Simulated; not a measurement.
## Run report: SiO$_{2}$, geometry relaxation (part 2 of 2)

SiO$_{2}$ (P-4m2, 15 atoms in the cell); DFT LDA, scalar-relativistic, plane waves, PAW, no spin polarisation; cutoff 420 eV, 4×4×4 k-mesh, Gaussian smearing of 0.02 eV. The structure derives from a Materials Project entry. It belongs to a series of runs on one base structure; here: volume × 0.94, shape and atoms relaxed.

Geometry of the input (Å; fractional positions):
```
6.7574  0.0000  0.0000
0.0000  6.7574  0.0000
0.0000  0.0000  6.2492
Si 0.2696  0.0000  0.1194
Si 0.0000  0.7304  0.8806
Si 0.0000  0.2696  0.8806
Si 0.7304  0.0000  0.1194
Si 0.0000  0.0000  0.5000
O  0.1950  0.0000  0.3595
O  0.0000  0.8050  0.6405
O  0.0000  0.1950  0.6405
O  0.8050  0.0000  0.3595
O  0.1933  0.1933  0.0000
O  0.1933  0.8067  0.0000
O  0.8067  0.1933  0.0000
O  0.8067  0.8067  0.0000
O  0.5000  0.0000  0.1192
O  0.0000  0.5000  0.8808
```

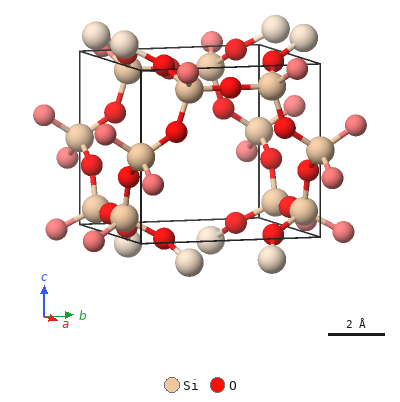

*The geometry at step 3 of the log (ball-and-stick view of the cell of the calculation, seen slightly off an axis; neighbours outside the cell are drawn fainter).*

What the program printed, continued
```
SCF iter   1: F=—  HF=-8612.656087 eV  |F-HF|=—  |Δ(HF+E_count)|=         —  Δρ=1.19e-4  dr2=4.88e-5  ethr=5.54e-8  ⟨swp⟩=3.0  Hψ=4439  notcnv=0
preconditioner: auto → Resta (q_TF=auto, 2.207 Å⁻¹)  ε∞=2.4  [insulator: Δε(μ)=5.673 eV  Ē_g=16.513 eV  σ=0.020 eV  W_gap=1.00  n_scr=48 (ndim 8)  ℏωp=19.7 eV  f_vac=0.407  D(μ)=0.00/eV (n_scr^D=0)  ε∞_Penn≈2.4  vacuum switching on, ρ_ref=2.0e-2 e/Å³]
SCF iter   2: F=—  HF=-8612.656072 eV  |F-HF|=—  |Δ(HF+E_count)|=   1.49e-5  Δρ=5.71e-5  dr2=1.01e-5  ethr=5.54e-8  ⟨swp⟩=2.1  Hψ=1330  notcnv=0
SCF iter   3: F=—  HF=-8612.655965 eV  |F-HF|=—  |Δ(HF+E_count)|=   1.07e-4  Δρ=2.16e-5  dr2=1.01e-6  ethr=1.26e-8  ⟨swp⟩=2.2  Hψ=1519  notcnv=0
SCF iter   4: F=—  HF=-8612.655965 eV  |F-HF|=—  |Δ(HF+E_count)|=   2.68e-7  Δρ=6.01e-6  dr2=6.25e-8  ethr=1.26e-9  ⟨swp⟩=2.0  Hψ=1631  notcnv=0
SCF iter   5: F=-8612.655965 eV  HF=-8612.655965 eV  |F-HF|=2.04e-10  |Δ(HF+E_count)|=   2.44e-9  Δρ=1.05e-6  dr2=2.27e-9  ethr=4.51e-11  ⟨swp⟩=13.3  Hψ=7528  notcnv=0
SCF 6 converged in 5 iterations: F = -8612.655965 eV  dr2 = 2.27e-9
relax step   6: F+E_penalty+E_count = -8612.65596471 eV  Δ(F+E_penalty+E_count) = -6.774e-5 eV  max|allowed force component| = 2.294e-3 eV/Å  Δτ_max = 0.0018 Å  P = +5.789 GPa  Ω = 285.354 Å³  energy of the carried Pulay correction = -4.947e-16 eV  fix = [volume]  reactions: volume +5.789 GPa  (5 SCF iters, dr2 threshold 3.61e-8 eV, accepted)
Initial wavefunctions: pseudopotential atomic-orbital guess (no wavefunctions were taken with the density)
iter 1 solved again at ethr=2.75e-7 eV; its pass at ethr=3.10e-3 eV (dr2=2.20e-4 eV) is discarded
SCF iter   1: F=—  HF=-8612.657099 eV  |F-HF|=—  |Δ(HF+E_count)|=         —  Δρ=8.11e-5  dr2=1.04e-6  ethr=2.75e-7  ⟨swp⟩=4.8  Hψ=8474  notcnv=0
preconditioner: auto → Resta (q_TF=auto, 2.207 Å⁻¹)  ε∞=2.4  [insulator: Δε(μ)=5.674 eV  Ē_g=16.515 eV  σ=0.020 eV  W_gap=1.00  n_scr=48 (ndim 8)  ℏωp=19.7 eV  f_vac=0.407  D(μ)=0.00/eV (n_scr^D=0)  ε∞_Penn≈2.4  vacuum switching on, ρ_ref=2.0e-2 e/Å³]
SCF iter   2: F=—  HF=-8612.657168 eV  |F-HF|=—  |Δ(HF+E_count)|=   6.94e-5  Δρ=4.07e-5  dr2=2.61e-7  ethr=1.30e-9  ⟨swp⟩=2.0  Hψ=1713  notcnv=0
SCF iter   3: F=—  HF=-8612.657226 eV  |F-HF|=—  |Δ(HF+E_count)|=   5.75e-5  Δρ=4.08e-6  dr2=2.72e-8  ethr=3.26e-10  ⟨swp⟩=2.0  Hψ=1474  notcnv=0
SCF iter   4: F=-8612.657226 eV  HF=-8612.657226 eV  |F-HF|=3.64e-12  |Δ(HF+E_count)|=   7.08e-8  Δρ=4.73e-7  dr2=2.83e-10  ethr=1.00e-12  ⟨swp⟩=10.0  Hψ=7362  notcnv=0
SCF 7 converged in 4 iterations: F = -8612.657226 eV  dr2 = 2.83e-10
relax step   7: F+E_penalty+E_count = -8612.65722607 eV  Δ(F+E_penalty+E_count) = -1.261e-3 eV  max|allowed force component| = 2.556e-3 eV/Å  Δτ_max = 0.0000 Å  P = +5.791 GPa  Ω = 285.354 Å³  fix = [volume]  reactions: volume +5.791 GPa  stress off target by 3.11e-2 GPa on what of the cell is left free  SCF on the basis re-selected at this cell (its energy is not comparable with the rows above)  (4 SCF iters)
basis re-selected at this cell: Δ(F+E_penalty+E_count) = -1.261e-3 eV, ΔP = +0.002 GPa vs the last step (what re-selecting the basis moved, of the pressure what is left beyond the Pulay correction that the steps carried, after the strain that the cell walked since its last selection, with what the two solves' SCF thresholds leave and, on support functions, any second-order correction that the steps lacked; it is no measure of the basis error at this ecutwfc). This SCF's stress stands 3.11e-2 GPa from its target on what of the cell is left free (relax.cell.stress_tol is 1.00e-1 GPa) and its largest allowed force component is 2.56e-3 eV/Å (relax.f_tol is 1.00e-2 eV/Å): within both
SCF converged after 4 iterations
Free energy (F): -8612.657226 eV
Harris-Foulkes:  -8612.657226 eV  (|F-HF|=3.64e-12)
Internal energy: -8612.657226 eV  (E = F + TS)
E sigma→0 (E₀):  -8612.657226 eV
Fermi energy:    1.681778 eV
--- Per-component energies (eV) ---
  E_band       = -661.389525
  E_kinetic    = 2017.950343
  E_local      = -8607.350512  (includes V_loc(G=0)·N_el)
  E_nonlocal   = 632.935731
  E_hartree    = 3437.549488
  E_xc         = -1007.909541
  E_vxc        = -1179.728694  (∫ρ·V_xc dr)
  E_paw        = -3917.883563  (= ΣΔE_a)
  E_vpaw       = -400.322480  (= ΣTr[D̂ρ^β])
  E_aug_tail   = 0.026548  (compensation charges beyond the density's cutoff)
  E_ewald      = -1169.366588
  E_core_change = 1.390868  (= ΣΔE_core)
  E_smearing   = -0.000000  (= −TS)
  E_closure    = 0.000000  (closes the sum)
  Σ components = -8612.657226   (vs F -8612.657226, Δ=0.00e0)
--- Forces (eV/Å), atoms counted from 1 ---
  atom   1  Si    -0.00156088    -0.00000000     0.00255564
  atom   2  Si     0.00000000     0.00156088    -0.00255564
  atom   3  Si     0.00000000    -0.00156088    -0.00255564
  atom   4  Si     0.00156088    -0.00000000     0.00255564
  atom   5  Si    -0.00000000     0.00000000     0.00000000
  atom   6  O      0.00129831    -0.00000000    -0.00153529
  atom   7  O      0.00000000    -0.00129831     0.00153529
  atom   8  O      0.00000000     0.00129831     0.00153529
  atom   9  O     -0.00129831    -0.00000000    -0.00153529
  atom  10  O      0.00068284     0.00068284    -0.00000000
  atom  11  O      0.00068284    -0.00068284    -0.00000000
  atom  12  O     -0.00068284     0.00068284     0.00000000
  atom  13  O     -0.00068284    -0.00068284     0.00000000
  atom  14  O      0.00000000    -0.00000000    -0.00101614
  atom  15  O      0.00000000    -0.00000000     0.00101614
  max |Σ_I F_I| component: 6.04e-18 eV/Å
--- Stress (GPa, compression-positive) ---
        5.806746       0.000000       0.000000
        0.000000       5.806746       0.000000
        0.000000       0.000000       5.760053
  P = ⅓ Tr σ = 5.7912 GPa (57.912 kbar)
--- Band table (eV; the first three rows and the last of 18) ---
  k-point 0: bands = ["-20.7889", "-19.5578", "-19.4641", "-19.4512", "-19.4512", "-18.5725", "-18.4888", "-18.4601", "-18.4601", "-18.4357", "-9.6899", "-9.6899", "-9.1815", "-8.5893", "-6.7536", "-6.7536", "-6.6384", "-6.5947", "-6.5947", "-6.4816", "-5.5368", "-5.1175", "-3.9877", "-3.9877", "-3.8155", "-3.6350", "-3.3333", "-3.3333", "-3.2819", "-2.9839", "-2.9642", "-2.9642", "-2.8887", "-2.4285", "-2.4285", "-2.2917", "-2.2636", "-2.0479", "-2.0479", "-1.2124", "4.5173", "7.2517", "7.5614", "8.0852", "8.1010", "8.2450", "8.2627", "8.2627", "8.6623", "8.7026", "8.8128", "8.8962", "8.8962", "9.6332", "9.6332"]
  k-point 1: bands = ["-20.7073", "-19.9188", "-19.4455", "-19.4455", "-19.2019", "-18.5791", "-18.4685", "-18.4685", "-18.4508", "-18.4356", "-9.6638", "-9.6638", "-9.5330", "-8.1571", "-6.7767", "-6.7767", "-6.6605", "-6.5805", "-6.5805", "-6.5081", "-5.6016", "-4.9550", "-4.0894", "-4.0894", "-3.8477", "-3.6959", "-3.4888", "-3.3579", "-3.3579", "-2.9615", "-2.9615", "-2.9116", "-2.6962", "-2.4749", "-2.4749", "-2.2907", "-2.2348", "-1.8568", "-1.8568", "-1.4543", "4.8757", "6.9988", "7.2495", "7.6815", "8.3116", "8.3116", "8.3322", "8.4520", "8.6375", "8.6703", "8.6703", "8.8587", "9.1803", "9.4810", "9.4810"]
  k-point 2: bands = ["-20.5745", "-20.1744", "-19.4397", "-19.4397", "-19.0994", "-18.5833", "-18.4770", "-18.4770", "-18.4355", "-18.4121", "-9.7409", "-9.6372", "-9.6372", "-7.8572", "-6.7993", "-6.7993", "-6.6823", "-6.5672", "-6.5672", "-6.5419", "-5.6445", "-4.7759", "-4.1872", "-4.1872", "-3.9425", "-3.7356", "-3.6584", "-3.3742", "-3.3742", "-2.9559", "-2.9559", "-2.9460", "-2.5017", "-2.5017", "-2.3055", "-2.2111", "-2.1966", "-1.9138", "-1.7010", "-1.7010", "5.5974", "6.1005", "7.1407", "7.5738", "8.1781", "8.1781", "8.4066", "8.8521", "8.8986", "8.9751", "8.9751", "9.0204", "9.0204", "9.1059", "9.1214"]
  k-point 17: bands = ["-20.1231", "-20.0321", "-20.0321", "-20.0233", "-18.5049", "-18.5049", "-18.4841", "-18.4841", "-18.4553", "-18.4004", "-11.0534", "-8.5517", "-8.2128", "-8.0044", "-8.0044", "-7.0967", "-6.8787", "-6.8787", "-6.1723", "-5.9640", "-5.3363", "-4.5065", "-4.3805", "-4.3805", "-3.9934", "-3.8281", "-3.7322", "-3.4692", "-3.4692", "-3.2654", "-3.2654", "-2.9552", "-2.7417", "-2.4902", "-2.4902", "-2.2930", "-1.8075", "-1.5172", "-1.4569", "-1.4569", "6.5816", "7.2631", "7.3899", "7.4349", "7.4349", "7.4702", "7.4702", "7.8918", "7.9847", "8.5941", "8.5941", "8.6722", "8.7528", "10.4460", "10.6410"]
--- Relaxed structure (6 steps of the walk, 6 accepted, 1 SCFs on fresh bases) ---
  F+E_penalty+E_count = -8612.65722607 eV   max|allowed force component| = 2.556e-3 eV/Å   (the final SCF, on the basis selected at the relaxed cell)
  cell:  # Å, volume = 285.3539 Å³
    - [6.776729742592398, 6.523386095277767e-33, 2.6742859216608412e-18]
    - [6.523386095277767e-33, 6.776729742592398, -6.183626402815383e-33]
    - [2.4731580074478093e-18, -5.718567722815116e-33, 6.21360195342164]
  atoms:
    - { symbol: Si, position: [0.2701398910191498, -1.9788406843150153e-20, 0.11933536050718839] }
    - { symbol: Si, position: [-2.096152899042477e-20, 0.7298601089808502, 0.8806646394928115] }
    - { symbol: Si, position: [-2.0961528990425348e-20, 0.2701398910191498, 0.8806646394928115] }
    - { symbol: Si, position: [0.7298601089808502, -1.978840684315015e-20, 0.11933536050718839] }
    - { symbol: Si, position: [-1.8785615955827864e-20, -1.9788406843149786e-20, 0.5] }
    - { symbol: O, position: [0.19868314845947432, -1.978840684314964e-20, 0.36314868409895606] }
    - { symbol: O, position: [7.462913557007646e-20, 0.8013168515405256, 0.6368513159010439] }
    - { symbol: O, position: [7.462913557007602e-20, 0.19868314845947432, 0.6368513159010439] }
    - { symbol: O, position: [0.8013168515405256, -1.9788406843149632e-20, 0.36314868409895606] }
    - { symbol: O, position: [0.1950960338634576, 0.1950960338634576, 1.3938079119398624e-19] }
    - { symbol: O, position: [0.1950960338634576, 0.8049039661365424, 1.3938079119398696e-19] }
    - { symbol: O, position: [0.8049039661365424, 0.1950960338634576, -1.8564605766234935e-19] }
    - { symbol: O, position: [0.8049039661365424, 0.8049039661365424, -1.8564605766234916e-19] }
    - { symbol: O, position: [0.5, -1.9788406843150297e-20, 0.11618900049087895] }
    - { symbol: O, position: [-9.498187420207183e-20, 0.5, 0.8838109995091208] }
```

Trajectory as extended XYZ (Å, eV, eV/Å), 7 frames, from step=1 to step=7
```
15
Lattice="6.7574 0.0000 0.0000 0.0000 6.7574 0.0000 0.0000 0.0000 6.2492" Properties=species:S:1:pos:R:3:forces:R:3 step=1 energy=-8612.61547 pressure_GPa=7.29
Si    1.8221    0.0000    0.7463    0.0278   0.0000   0.0003
Si    0.0000    4.9353    5.5029    0.0000  -0.0278  -0.0003
Si    0.0000    1.8221    5.5029    0.0000   0.0278  -0.0003
Si    4.9353    0.0000    0.7463   -0.0278   0.0000   0.0003
Si    0.0000    0.0000    3.1246    0.0000   0.0000   0.0000
O     1.3178    0.0000    2.2466    0.3020   0.0000   0.2360
O     0.0000    5.4396    4.0026    0.0000  -0.3020  -0.2360
O     0.0000    1.3178    4.0026    0.0000   0.3020  -0.2360
O     5.4396    0.0000    2.2466   -0.3020   0.0000   0.2360
O     1.3061    1.3061    0.0000    0.2842   0.2842   0.0000
O     1.3061    5.4513    0.0000    0.2842  -0.2842   0.0000
O     5.4513    1.3061    0.0000   -0.2842   0.2842   0.0000
O     5.4513    5.4513    0.0000   -0.2842  -0.2842   0.0000
O     3.3787    0.0000    0.7446    0.0000   0.0000  -0.0049
O     0.0000    3.3787    5.5046    0.0000   0.0000   0.0049
15
Lattice="6.7591 0.0000 0.0000 0.0000 6.7591 0.0000 0.0000 0.0000 6.2460" Properties=species:S:1:pos:R:3:forces:R:3 step=2 energy=-8612.63100 pressure_GPa=6.96
Si    1.8242    0.0000    0.7460   -0.0735   0.0000  -0.0237
Si    0.0000    4.9349    5.5000    0.0000   0.0735   0.0237
Si    0.0000    1.8242    5.5000    0.0000  -0.0735   0.0237
Si    4.9349    0.0000    0.7460    0.0735   0.0000  -0.0237
Si    0.0000    0.0000    3.1230    0.0000   0.0000   0.0000
O     1.3226    0.0000    2.2489    0.2356   0.0000   0.1965
O     0.0000    5.4365    3.9971    0.0000  -0.2356  -0.1965
O     0.0000    1.3226    3.9971    0.0000   0.2356  -0.1965
O     5.4365    0.0000    2.2489   -0.2356   0.0000   0.1965
O     1.3104    1.3104    0.0000    0.2067   0.2067   0.0000
O     1.3104    5.4487    0.0000    0.2067  -0.2067   0.0000
O     5.4487    1.3104    0.0000   -0.2067   0.2067   0.0000
O     5.4487    5.4487    0.0000   -0.2067  -0.2067   0.0000
O     3.3796    0.0000    0.7442    0.0000   0.0000  -0.0116
O     0.0000    3.3796    5.5018    0.0000   0.0000   0.0116
15
Lattice="6.7712 0.0000 0.0000 0.0000 6.7712 0.0000 0.0000 0.0000 6.2237" Properties=species:S:1:pos:R:3:forces:R:3 step=3 energy=-8612.65456 pressure_GPa=5.87
Si    1.8279    0.0000    0.7422    0.0289   0.0000   0.0182
Si    0.0000    4.9433    5.4815    0.0000  -0.0289  -0.0182
Si    0.0000    1.8279    5.4815    0.0000   0.0289  -0.0182
Si    4.9433    0.0000    0.7422   -0.0289   0.0000   0.0182
Si    0.0000    0.0000    3.1119    0.0000   0.0000   0.0000
O     1.3405    0.0000    2.2553    0.0291   0.0000   0.0157
O     0.0000    5.4307    3.9684    0.0000  -0.0291  -0.0157
O     0.0000    1.3405    3.9684    0.0000   0.0291  -0.0157
O     5.4307    0.0000    2.2553   -0.0291   0.0000   0.0157
O     1.3243    1.3243    0.0000   -0.0242  -0.0242   0.0000
O     1.3243    5.4469    0.0000   -0.0242   0.0242   0.0000
O     5.4469    1.3243    0.0000    0.0242  -0.0242   0.0000
O     5.4469    5.4469    0.0000    0.0242   0.0242   0.0000
O     3.3856    0.0000    0.7381    0.0000   0.0000  -0.0414
O     0.0000    3.3856    5.4857    0.0000   0.0000   0.0414
15
Lattice="6.7716 0.0000 0.0000 0.0000 6.7716 0.0000 0.0000 0.0000 6.2230" Properties=species:S:1:pos:R:3:forces:R:3 step=4 energy=-8612.65506 pressure_GPa=5.84
Si    1.8285    0.0000    0.7419    0.0030   0.0000   0.0341
Si    0.0000    4.9431    5.4811    0.0000  -0.0030  -0.0341
Si    0.0000    1.8285    5.4811    0.0000   0.0030  -0.0341
Si    4.9431    0.0000    0.7419   -0.0030   0.0000   0.0341
Si    0.0000    0.0000    3.1115    0.0000   0.0000   0.0000
O     1.3425    0.0000    2.2559   -0.0042   0.0000   0.0215
O     0.0000    5.4291    3.9671    0.0000   0.0042  -0.0215
O     0.0000    1.3425    3.9671    0.0000  -0.0042  -0.0215
O     5.4291    0.0000    2.2559    0.0042   0.0000   0.0215
O     1.3237    1.3237    0.0000   -0.0154  -0.0154   0.0000
O     1.3237    5.4479    0.0000   -0.0154   0.0154   0.0000
O     5.4479    1.3237    0.0000    0.0154  -0.0154   0.0000
O     5.4479    5.4479    0.0000    0.0154   0.0154   0.0000
O     3.3858    0.0000    0.7354    0.0000   0.0000  -0.0403
O     0.0000    3.3858    5.4876    0.0000   0.0000   0.0403
15
Lattice="6.7751 0.0000 0.0000 0.0000 6.7751 0.0000 0.0000 0.0000 6.2166" Properties=species:S:1:pos:R:3:forces:R:3 step=5 energy=-8612.65590 pressure_GPa=5.79
Si    1.8298    0.0000    0.7427    0.0073   0.0000  -0.0240
Si    0.0000    4.9452    5.4740    0.0000  -0.0073   0.0240
Si    0.0000    1.8298    5.4740    0.0000   0.0073   0.0240
Si    4.9452    0.0000    0.7427   -0.0073   0.0000  -0.0240
Si    0.0000    0.0000    3.1083    0.0000   0.0000   0.0000
O     1.3462    0.0000    2.2577    0.0016   0.0000   0.0016
O     0.0000    5.4289    3.9590    0.0000  -0.0016  -0.0016
O     0.0000    1.3462    3.9590    0.0000   0.0016  -0.0016
O     5.4289    0.0000    2.2577   -0.0016   0.0000   0.0016
O     1.3218    1.3218    0.0000   -0.0034  -0.0034   0.0000
O     1.3218    5.4532    0.0000   -0.0034   0.0034   0.0000
O     5.4532    1.3218    0.0000    0.0034  -0.0034   0.0000
O     5.4532    5.4532    0.0000    0.0034   0.0034   0.0000
O     3.3875    0.0000    0.7205    0.0000   0.0000   0.0135
O     0.0000    3.3875    5.4961    0.0000   0.0000  -0.0135
15
Lattice="6.7767 0.0000 0.0000 0.0000 6.7767 0.0000 0.0000 0.0000 6.2136" Properties=species:S:1:pos:R:3:forces:R:3 step=6 energy=-8612.65596 pressure_GPa=5.79
Si    1.8307    0.0000    0.7415   -0.0015   0.0000   0.0023
Si    0.0000    4.9461    5.4721    0.0000   0.0015  -0.0023
Si    0.0000    1.8307    5.4721    0.0000  -0.0015  -0.0023
Si    4.9461    0.0000    0.7415    0.0015   0.0000   0.0023
Si    0.0000    0.0000    3.1068    0.0000   0.0000   0.0000
O     1.3464    0.0000    2.2565    0.0013   0.0000  -0.0017
O     0.0000    5.4303    3.9571    0.0000  -0.0013   0.0017
O     0.0000    1.3464    3.9571    0.0000   0.0013   0.0017
O     5.4303    0.0000    2.2565   -0.0013   0.0000  -0.0017
O     1.3221    1.3221    0.0000    0.0008   0.0008   0.0000
O     1.3221    5.4546    0.0000    0.0008  -0.0008   0.0000
O     5.4546    1.3221    0.0000   -0.0008   0.0008   0.0000
O     5.4546    5.4546    0.0000   -0.0008  -0.0008   0.0000
O     3.3884    0.0000    0.7220    0.0000   0.0000  -0.0009
O     0.0000    3.3884    5.4916    0.0000   0.0000   0.0009
15
Lattice="6.7767 0.0000 0.0000 0.0000 6.7767 0.0000 0.0000 0.0000 6.2136" Properties=species:S:1:pos:R:3:forces:R:3 step=7 energy=-8612.65723 pressure_GPa=5.79
Si    1.8307    0.0000    0.7415   -0.0016   0.0000   0.0026
Si    0.0000    4.9461    5.4721    0.0000   0.0016  -0.0026
Si    0.0000    1.8307    5.4721    0.0000  -0.0016  -0.0026
Si    4.9461    0.0000    0.7415    0.0016   0.0000   0.0026
Si    0.0000    0.0000    3.1068    0.0000   0.0000   0.0000
O     1.3464    0.0000    2.2565    0.0013   0.0000  -0.0015
O     0.0000    5.4303    3.9571    0.0000  -0.0013   0.0015
O     0.0000    1.3464    3.9571    0.0000   0.0013   0.0015
O     5.4303    0.0000    2.2565   -0.0013   0.0000  -0.0015
O     1.3221    1.3221    0.0000    0.0007   0.0007   0.0000
O     1.3221    5.4546    0.0000    0.0007  -0.0007   0.0000
O     5.4546    1.3221    0.0000   -0.0007   0.0007   0.0000
O     5.4546    5.4546    0.0000   -0.0007  -0.0007   0.0000
O     3.3884    0.0000    0.7220    0.0000   0.0000  -0.0010
O     0.0000    3.3884    5.4916    0.0000   0.0000   0.0010
```

Summary

| quantity | value |
| --- | --- |
| outcome | converged |
| space group (tolerance 0.01 Å) | P-4m2 (115) |
| electrons treated | 80 |
| free energy | −8612.6572 eV |
| Fermi energy | 1.682 eV |
| gap on the k-point mesh | 5.67 eV |
| pressure | 5.79 GPa |
| final volume | 285.35 Å³ |
| largest force (length of the vector) at the end | 0.003 eV/Å |
| final cell | a = 6.777 Å, b = 6.777 Å, c = 6.214 Å, α = 90.00°, β = 90.00°, γ = 90.00° |
| hardware | 4 threads of Arm Neoverse V2, 24 GiB of memory available, shared host |
| wall time | 44 s (CPU time 2.9 min) |
| peak memory | 0.72 GiB |

Remarks

The cell is under a pressure of 5.8 GPa at this level, so it is not at its equilibrium volume.
